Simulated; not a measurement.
Hf2S (6 atoms in the cell), run with an electronic-structure code.

```
crystal:
  lattice:
    - [3.3879991266, 0.0, 0.0]
    - [-1.6939995633, 2.9340933117, 0.0]
    - [0.0, 0.0, 11.8045449861]
  atoms:
    - { symbol: Hf, position: [0.6666666667, 0.3333333333, 0.8993776721] }
    - { symbol: Hf, position: [0.3333333333, 0.6666666667, 0.3993776721] }
    - { symbol: Hf, position: [0.6666666667, 0.3333333333, 0.6006223279] }
    - { symbol: Hf, position: [0.3333333333, 0.6666666667, 0.1006223279] }
    - { symbol: S, position: [0.0, 0.0, 0.75] }
    - { symbol: S, position: [0.0, 0.0, 0.25] }
basis:
  ecutwfc: 420
kpoints:
  mp_grid: { grid: [1, 1, 1] }
hamiltonian:
  xc: pbe
scf:
  occupations: { method: gaussian, width: 0.1 }
  max_iter: 60
output:
  forces: true
  eigenvalues: true
  stress: true
```

Command:
```bash
dft run input.yaml --threads 1 --pin off --max-ram 2560MiB --backend cpu --events-out ev --progress --plain --runs-dir out
```

Question: How does the iteration go?

Answer: It converged, after 9 iterations. The residual falls at every step. The input holds a fault (one k-point for a small cell). The SCF closed all the same, which doesn't make the results meaningful for the real system.

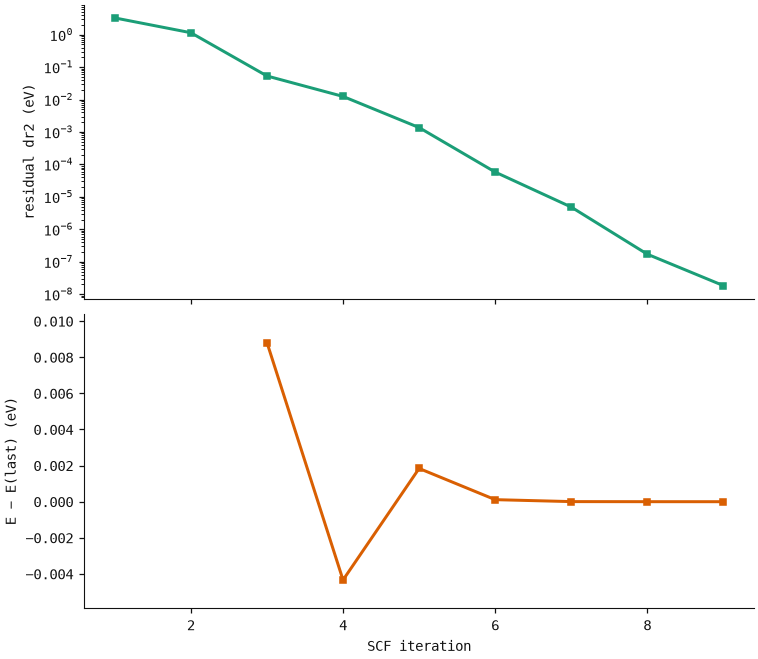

SCF iterations of a calculation: density residual dr2, Harris–Foulkes energy less its last value. The starting density is a sum of atomic densities corrected by a trained network. The first two energies lie far off the scale and aren't drawn.

Run time: the run behind this (6 atoms in its input) took 1.2 s of wall time on one thread of Intel Xeon Platinum 8375C (Ice Lake), with a peak memory of 0.36 GiB. The host was shared, so the time is rough. The program was a development build.
